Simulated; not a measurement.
YGa₇N₈ (cell with a defect)

```xyz
16
Lattice="0.0000 4.5485 -4.5485 4.5485 4.5485 0.0000 4.5485 0.0000 -4.5485" Properties=species:S:1:pos:R:3 pbc="T T T"
Y     2.2742    0.0000   -2.2742
Ga    4.5485    2.2742   -2.2898
Ga    2.2898    2.2742   -4.5485
Ga    4.5485    4.5329   -4.5485
Ga    4.5485    0.0156   -4.5485
Ga    6.8072    2.2742   -4.5485
Ga    4.5485    2.2742   -6.8072
Ga    2.2742    4.5485   -2.2742
N     1.0487    1.2255   -1.0487
N     3.4132    3.4095   -1.1353
N     1.1353    3.4095   -3.4132
N     3.4132    5.6874   -3.4132
N     3.4998    1.2255   -3.4998
N     5.5972    3.3230   -3.4998
N     3.4998    3.3230   -5.5972
N     5.6838    5.6874   -5.6838
```

The calculation used DFT PBE, scalar-relativistic, plane waves, PAW.

Question: What will maps of the valence pseudo-density and electron localisation function show?

Answer: Ga–N (1.91 Å): the density is about 0.78 e/Å³ at the midpoint; the ELF peaks at about 0.85 in the valence shell of N, 0.6 Å from its nucleus, and is about 0.45 at the midpoint.
Y–N (2.12 Å): ρ is about 0.69 e/Å³ halfway; the ELF peaks at about 0.85 in the valence shell of N, 0.6 Å from its nucleus, and drops to about 0.25 between the two atoms (an ionic contact with no shared pair).
Ga–N (1.97 Å): ρ at the midpoint is about 0.71 e/Å³; the ELF peaks at about 0.85 in the valence shell of N, 0.7 Å from its nucleus, and is about 0.45 at the midpoint.

Question: Does the calculation give a band gap?

Answer: It is gapped, with a Kohn–Sham gap of 1.7 eV on the k-point mesh (the band edges may lie off the mesh, which would make the gap smaller).

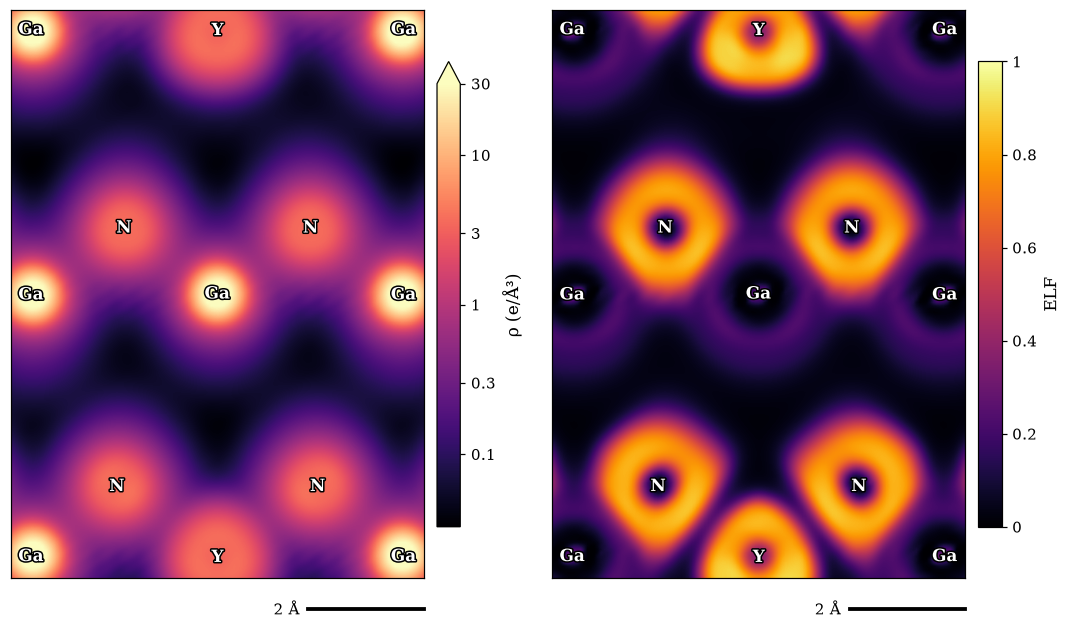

Computed valence pseudo-density and electron localisation function on the (011̄) plane of the calculation cell, in this order. 

In a PAW calculation such maps are meaningful between the atoms, not at the nuclei.

Run time: the PBE relaxation behind this (16 atoms in its input) took 10 s on 4 threads of Arm Neoverse V1, with a peak memory of 0.62 GiB. Launch command: `dft run input.yaml --threads 4 --pin off --max-ram 8192MiB --backend cpu --events-out ev --progress --plain --runs-dir out`. The host was shared, and the program was a development build.
